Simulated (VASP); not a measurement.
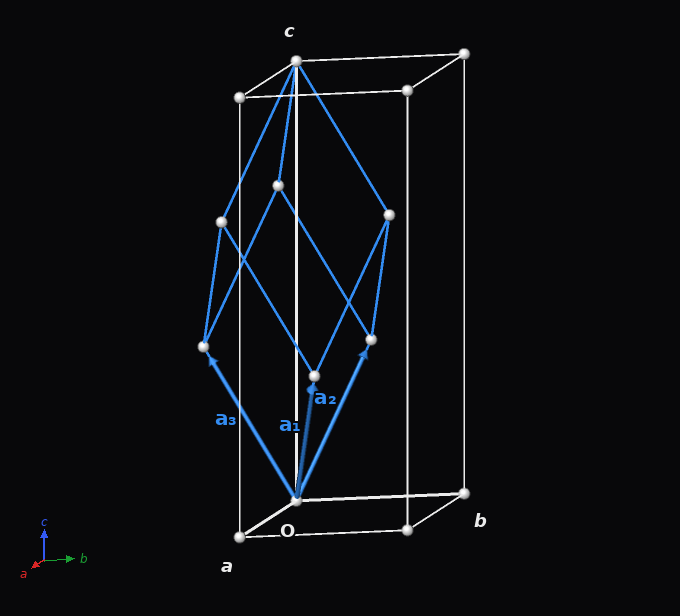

For In2O3, an entry of the Crystallography Open Database, as set up for an electronic-structure calculation: the conventional cell (thin) and a primitive cell (coloured, vectors a₁, a₂, a₃), with the lattice points alone. The drawing is computed from the coordinates (standard cell, symmetry found to 0.002 Å).

a = 5.487 Å, b = 5.487 Å, c = 14.510 Å, α = 90.00°, β = 90.00°, γ = 120.00°.

Q: What is the centring, and how are the primitive vectors built?

A: R, rhombohedral (trigonal, hexagonal axes), with lattice points at (0, 0, 0), (2/3, 1/3, 1/3), (1/3, 2/3, 2/3). a₁ = 2/3 a + 1/3 b + 1/3 c; a₂ = −1/3 a + 1/3 b + 1/3 c; a₃ = −1/3 a − 2/3 b + 1/3 c.

Q: Give the primitive cell's size and content.

A: Edges 5.782, 5.782, 5.782 Å; angles 56.65°, 56.65°, 56.65°; volume 126.11 Å³, 1/3 of the conventional cell; 10 of its 30 atoms.

Timing: the PBE single point behind this (10 atoms in its input) took 2.5 min of wall time on one MPI rank of Intel Xeon 6975P-C (Granite Rapids). The command was `mpirun -np 1 vasp_std > vasp.out`. The host was shared with other jobs, which can slow a run.
